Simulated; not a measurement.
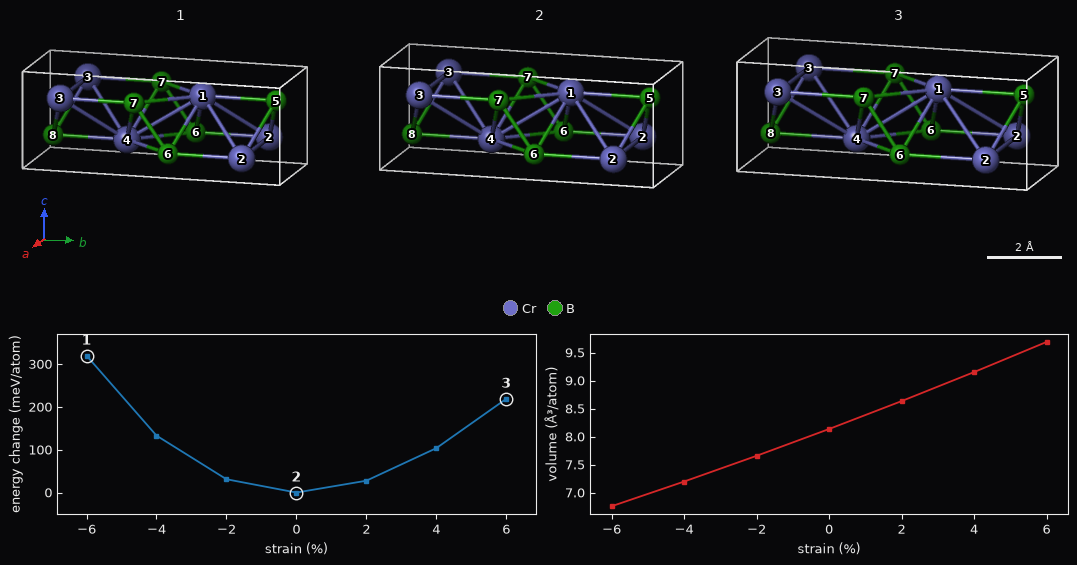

Members of a series of calculations on crystalline CrB (set up in Cmcm), marked on the first curve. The picture is a ball-and-stick view of the cell of the calculation, seen slightly off an axis.

The calculation used DFT PBEsol, scalar-relativistic, plane waves, PAW. Set-up: plane-wave cutoff 420 eV; k-point mesh 12 × 6 × 12; occupations gaussian; smearing width 0.1 eV; no spin polarisation.

> Describe the series.

Equal strain along all axes, cell held, atoms relaxed. 1 (strain −6.0 %): energy change 320 meV/atom, volume 6.76 Å³ per atom. 2 (strain 0.0 %): energy change 0.0 meV/atom, volume 8.14 Å³ per atom. 3 (strain 6.0 %): energy change 219 meV/atom, volume 9.69 Å³ per atom. The rest compares 1 with 3. The drawn cell changes as follows: a = c 2.720 → 3.067 Å (+12.8 %), b 7.307 → 8.240 Å (+12.8 %); the volume changes by +43.4 %. Some distances before and after: Cr–Cr 2.439 → 2.811 Å, B–Cr 2.093 → 2.440 Å, Cr–Cr 2.720 → 3.067 Å.

Limits of the set-up: an element that often carries a moment was run without spin polarisation.

Wall times with 8 atoms in the input, where recorded: PBEsol single point, 30 s; PBEsol relaxation (6 runs), 98 s to 2.4 min each. They ran on one thread of Arm Neoverse V1. Each time covers all that its run computed. The hosts were shared with other jobs. The program was a development build.
